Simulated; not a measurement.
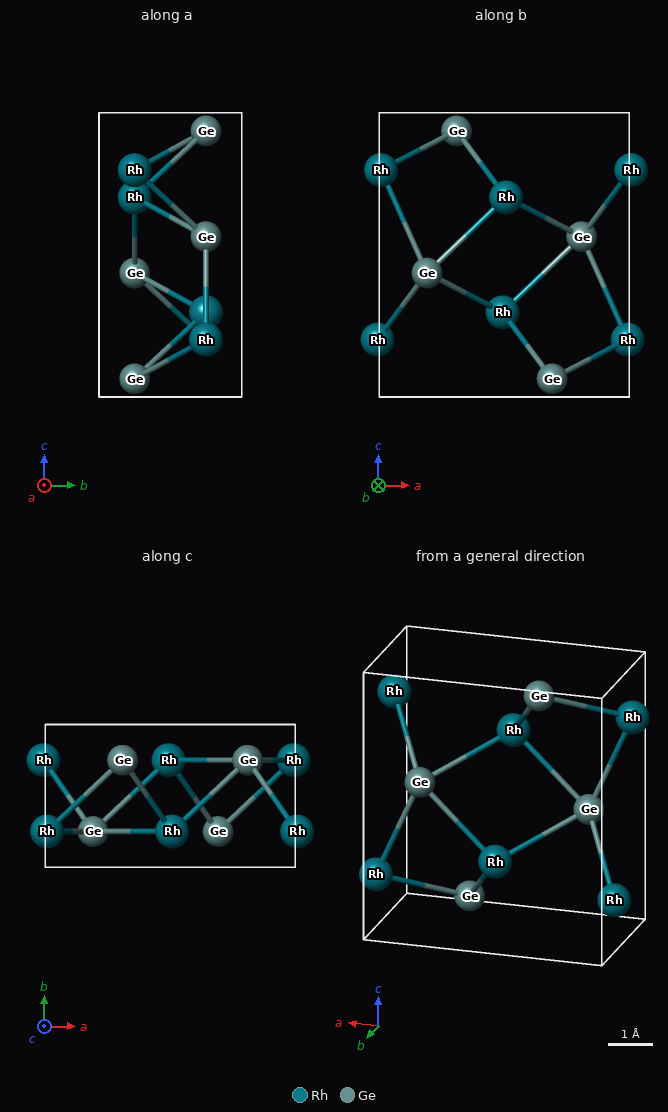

Structure drawing (ball-and-stick), viewed along the a axis, along the b axis, along the c axis and from a general direction. The wireframe shows the conventional unit cell.

Cell: a = 5.71 Å, b = 3.26 Å, c = 6.49 Å, α = 90.00°, β = 90.00°, γ = 90.00°.

Question: What is the formula unit?

Answer: GeRh. The cell holds 4 Ge, 4 Rh, counting shared atoms by their share.

Question: Space group?

Answer: Pnma (No. 62), with Rh on 4c and Ge on 4c.

Question: Describe the bonded network.

Answer: The bonds build a three-dimensional framework.

The geometry is that of a structure as deposited in the Crystallography Open Database, scaled to 100.5 % of the listed volume, without relaxation. It went into a calculation with the program.

Timing: the run behind this (8 atoms in its input) took 81 s of wall time on one thread (processor not recorded). The program was a development build.
